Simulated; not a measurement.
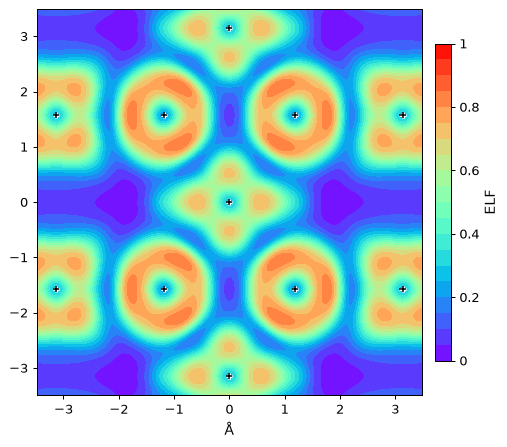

The ELF on a plane through atoms (crosses mark nuclei in the plane).

Computed with DFT, PBEsol, PAW with the program's default frozen-core files, scalar-relativistic.

Candidates:
A. IrO2, a = 6.46 Å, b = 6.27 Å, c = 3.15 Å, α = 90.00°, β = 92.41°, γ = 90.00°. Space group C2/m; changed on purpose from its base cell (equal xy, yz and zx shear strains of +3 %, PAW files); not relaxed (largest force 0.9 eV/Å); computed without spin polarisation.
B. AlN, a = 3.10 Å, b = 3.10 Å, c = 4.96 Å, α = 90.00°, β = 90.00°, γ = 120.00°. Space group P6₃mc; computed pressure about 3 GPa in this cell.
C. Cu3N, a = 3.78 Å, b = 3.78 Å, c = 3.81 Å, α = 90.00°, β = 90.00°, γ = 90.00°. Space group P4/mmm; changed on purpose from its base cell (equal xx and yy strain of -1 %, PAW files); computed pressure about −2 GPa in this cell; computed without spin polarisation.

### Which candidate gave the map?

Candidate A: IrO2 on the (100) plane of the conventional cell, which holds Ir and O. Ir–O (1.97 Å): the ELF peaks at about 0.85 in the valence shell of O, 0.6 Å from its nucleus, and is about 0.20 at the midpoint; no shared electron pair shows on this line.

Time and hardware: 3 timed runs behind this (inputs of 4 to 6 atoms) took 5 to 18 s of wall time each, on 1 to 2 threads of Arm Neoverse V2. Launch command of the longest: `dft run input.yaml --threads 1 --pin off --max-ram 4096MiB --backend cpu --events-out ev --progress --plain --runs-dir out`. The hosts were shared with other jobs. The program was a development build.
